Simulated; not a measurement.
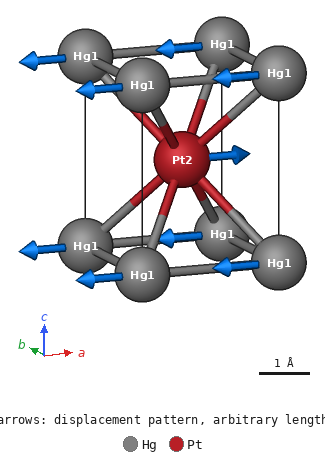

The lowest optical mode of solid HgPt, space group P4/mmm (No. 123), at the zone centre. Displacements are drawn as blue arrows; their common scale and sign are arbitrary. The picture is a ball-and-stick view of the cell of the calculation, seen slightly off an axis.

The calculation used DFT PBEsol, scalar-relativistic, plane waves, PAW.

Input file:
```yaml
crystal:
  lattice:
    - [2.970404584, 0.0, 0.0]
    - [0.0, 2.970404584, 0.0]
    - [0.0, 0.0, 3.8911719967]
  atoms:
    - { symbol: Hg, position: [0.0, 0.0, 0.0] }
    - { symbol: Pt, position: [0.5, 0.5, 0.5] }
basis:
  ecutwfc: 420
kpoints:
  mp_grid: { grid: [14, 14, 12] }
hamiltonian:
  xc: pbesol
scf:
  occupations: { method: fermi_dirac, width: 0.15 }
output:
  eigenvalues: true
phonons:
  method: dfpt
  eigenvectors: true
```

Command:
```bash
dft run input.yaml --threads 1 --pin off --max-ram 3072MiB --backend cpu --events-out ev --progress --plain --runs-dir out
```

The frequencies depend somewhat on the k-mesh and the smearing.

Is this crystal at a minimum with respect to the drawn distortion?

Answer. Yes: this softest mode has a real frequency, and so have all others here. That speaks for this wave vector alone: the rest of the zone isn't judged here. This is the E_u mode (doubly degenerate; one member of the set is drawn) at 101 cm⁻¹, the lowest optical level, infrared-active by symmetry. The Pt sublattice moves against the Hg sublattice, along a; the kinetic energy is shared as Pt 51 %, Hg 49 %. In this calculation the crystal has no gap, so free carriers would screen its infrared response.

A run of the PBEsol phonon calculation behind this took 1.8 min of wall time on one thread of Arm Neoverse V2, with a peak memory of 1.1 GiB. The host was shared, and the program was a development build.
